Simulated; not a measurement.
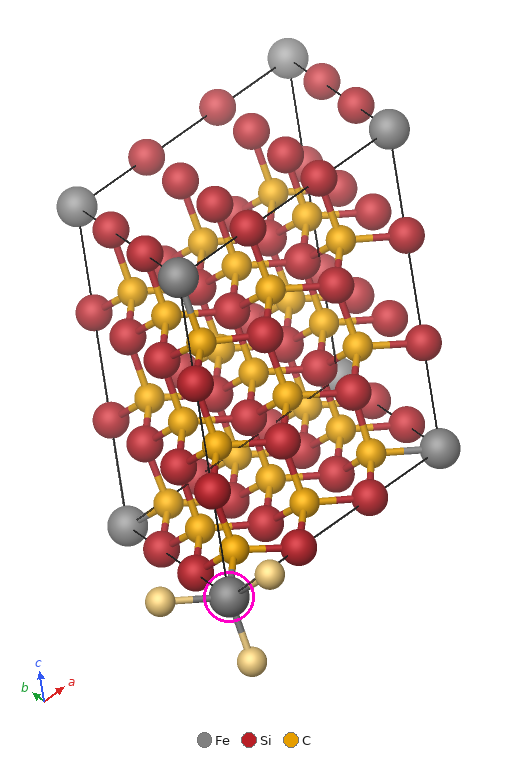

An orthographic ball-and-stick view of the structure, slightly off an axis. Lines trace the edges of the simulation cell. The neighbours of the ringed atom that lie outside the box are added in fainter colours.

Unit-cell dimensions: a = 9.24 Å, b = 9.24 Å, c = 9.24 Å, α = 60.00°, β = 60.00°, γ = 60.00°.

Bonding distances used: C–Fe up to 2.70 Å, C–Si up to 2.17 Å (cut-off distances).

The composition is FeSi26C27.

> What lattice type does the structure have?

Face-centred cubic.

> Look at the ringed atom: what is it and what does it bond to?

It is the only iron atom in the cell, bonded to four C in a tetrahedral arrangement at about 2.0 Å.

> What are the neighbours of Si?

Each Si has four C in a tetrahedral arrangement at about 1.8 to 1.9 Å.

> What kind of network do the bonds form?

The bonds build a three-dimensional framework.

It goes back to a structure as deposited in the Crystallography Open Database, repeated into a supercell with a point defect put in. The atoms were relaxed in a fixed cell with the program, DFT, PBE, plane-wave PAW, scalar-relativistic.

Time and hardware: the run behind this (54 atoms in its input) needed 12 min (wall time) on one thread of AMD EPYC 7R43 (Zen 3). The command was `dft run input.yaml --threads 1 --pin off --max-ram 3072MiB --backend cpu --events-out ev --progress --plain --runs-dir out`. The host was shared, and the program was a development build.
